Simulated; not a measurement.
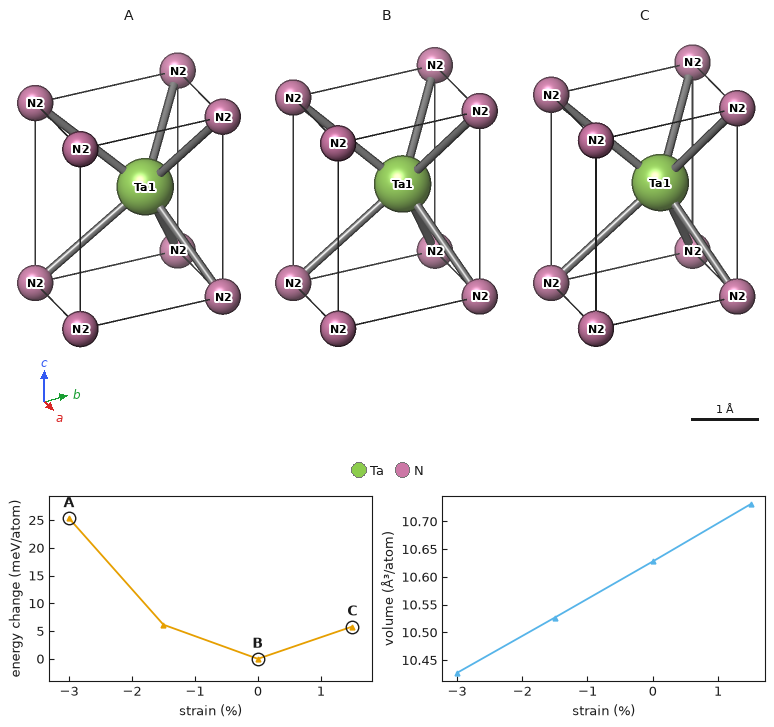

Members of a series of calculations on solid TaN (set up in P-6m2), marked on the first curve. A ball-and-stick model of the cell of the calculation, seen slightly off an axis.

Level of theory: DFT PBEsol, scalar-relativistic, plane waves, PAW. (plane-wave cutoff 420 eV; k-point mesh 18 × 18 × 14; occupations gaussian; smearing width 0.1 eV; no spin polarisation)

Question: Which kind of strain is it, and how does the structure respond?

Answer: Uniaxial strain along c; a, b and atoms relaxed. A (strain −3.0 %): energy change 25.3 meV/atom, volume 10.43 Å³ per atom. B (strain 0.0 %): energy change 0.0 meV/atom, volume 10.63 Å³ per atom. C (strain 1.5 %): energy change 5.8 meV/atom, volume 10.73 Å³ per atom. The rest compares A with C. The volume changes by +2.9 %, with a = b 2.941 → 2.916 Å (−0.8 %), c 2.785 → 2.914 Å (+4.6 %). Some distances before and after: Ta–Ta 2.785 → 2.914 Å, N–Ta 2.196 → 2.227 Å, Ta–Ta 2.941 → 2.916 Å.

Wall time of the runs with 2 atoms in the input, where recorded: PBEsol single point, 17 s; PBEsol cell relaxation (3 runs), 2.7 to 4 min each. They ran on one thread (processor not recorded). The times give a sense of scale, and aren't a controlled comparison. The program was a development build.
